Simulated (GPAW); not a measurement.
System: BiOBr, space group P4/nmm (No. 129), 6 atoms in the cell.

```cif
data_structure
_symmetry_space_group_name_H-M 'P4/nmm:1'
_symmetry_Int_Tables_number 129
_cell_length_a 3.9160
_cell_length_b 3.9160
_cell_length_c 8.0770
_cell_angle_alpha 90.000
_cell_angle_beta 90.000
_cell_angle_gamma 90.000
_cell_volume 123.86
loop_
_atom_site_label
_atom_site_type_symbol
_atom_site_symmetry_multiplicity
_atom_site_Wyckoff_symbol
_atom_site_fract_x
_atom_site_fract_y
_atom_site_fract_z
_atom_site_occupancy
Bi1 Bi 2 c 0.50000 0.00000 0.84600 1
Br1 Br 2 c 0.50000 0.00000 0.34700 1
O1 O 2 a 0.50000 0.50000 0.00000 1
```

Level of theory: r2SCAN, GPAW PAW data sets (gpaw-data 1.2.1), no spin polarisation, no spin-orbit coupling, 5×5×3 k mesh, 800 eV cutoff, Fermi-Dirac smearing of 0.05 eV; code GPAW 26.7.0.

What does the calculation give for the electronic structure? The path is Γ–X–M–Γ–Z–R–A–Z|X–R|M–A.

A semiconductor. The gap along this path is 2.52 eV and indirect, from the valence-band top between Z and R to the conduction-band bottom at Z; the smallest direct gap is 2.74 eV, at Z. The top valence band spans 1.2 eV and the lowest conduction band 2.3 eV. The direct gaps are 5.64 eV at A, 4.76 eV at R and 2.74 eV at Z.

The PAW data sets were made with another functional. Spin-orbit coupling is left out, which matters for Bi and Br.

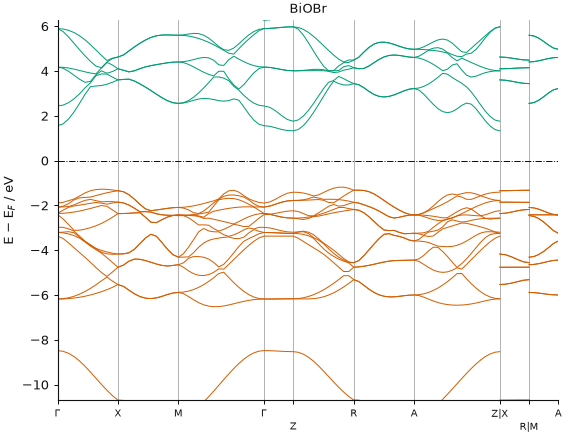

Band structure. Energies are counted from the Fermi level.

Run time: the r2SCAN band structure behind this (6 atoms in its input) took 14 min (wall time) on one thread of Intel Xeon 6975P-C (Granite Rapids). The host was shared, so the time is rough.
